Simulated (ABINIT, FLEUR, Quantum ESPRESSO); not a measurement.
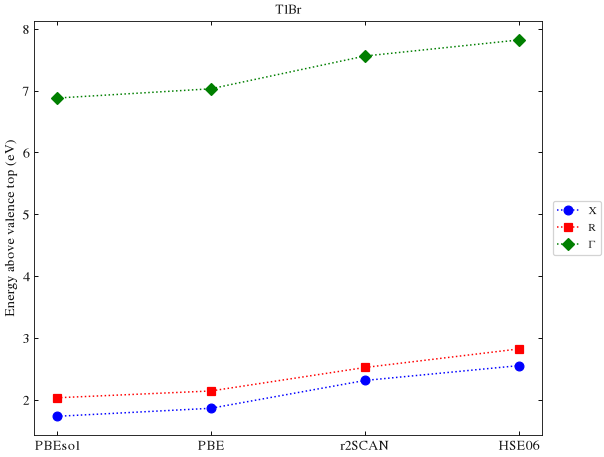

Lowest conduction level at each named k point, counted from the valence-band top at X, by several methods on one cell of CsCl-type TlBr, space group Pm-3m (No. 221), 2 atoms in the cell; cubic a = 3.980 Å. All runs are without spin-orbit coupling and carry no moments.

| method | program | X (eV) | R (eV) | Γ (eV) |
| --- | --- | --- | --- | --- |
| PBEsol | ABINIT | 1.73 | 2.03 | 6.88 |
| PBE | ABINIT | 1.86 | 2.14 | 7.03 |
| r2SCAN | ABINIT | 2.31 | 2.52 | 7.56 |
| HSE06 | FLEUR | 2.55 | 2.82 | 7.82 |

### Estimate the PBE0 values. It was run as: PBE0, SG15 PBE 1.2, 4×4×4 k mesh, 844 eV cutoff, fixed occupations (Quantum ESPRESSO 7.5).

PBE0 keeps the long-range exact exchange that HSE06 screens off, so it lies above HSE06, here by 0.54 eV at X. PBE0 gives 3.09 eV at X, 3.37 eV at R and 8.70 eV at Γ, which is +1.23 eV from PBE at X.

### How do the methods rank at X?

From low to high: PBEsol 1.73, PBE 1.86, r2SCAN 2.31, HSE06 2.55, PBE0 3.09 eV.

### Do the methods agree on which of these conduction levels is lowest?

Yes: all put it at X.

Settings. PBEsol: JTH PAW PBE v2.0, 6×6×6 k mesh, 463 eV cutoff, Fermi-Dirac smearing of 0.05 eV (ABINIT). PBE: JTH PAW PBE v2.0, 6×6×6 k mesh, 463 eV cutoff, Fermi-Dirac smearing of 0.05 eV (ABINIT). r2SCAN: JTH PAW PBE v2.0, 6×6×6 k mesh, 707 eV cutoff, Fermi-Dirac smearing of 0.05 eV (ABINIT). HSE06: all-electron, 4×4×4 k mesh, Fermi-Dirac smearing of 0.05 eV (FLEUR).

These are five of the 20 methods that were run on this cell. Runs that lie over 0.07 eV from the median of the programs for their method weren't drawn. The runs come from different programs and meshes, which adds differences of its own. Spin-orbit coupling is left out, which matters for Tl and Br. PBEsol and r2SCAN: the PAW data sets were made with another functional. HSE06 and PBE0: the k mesh is thin for exact exchange. HSE06: core states are solved in the semilocal potential. PBE0: the potentials were made for another functional.

Wall times with 2 atoms in the input: PBE0 single point in Quantum ESPRESSO, 4.2 min on 4 MPI ranks. The hosts were shared with other jobs, which can slow a run.
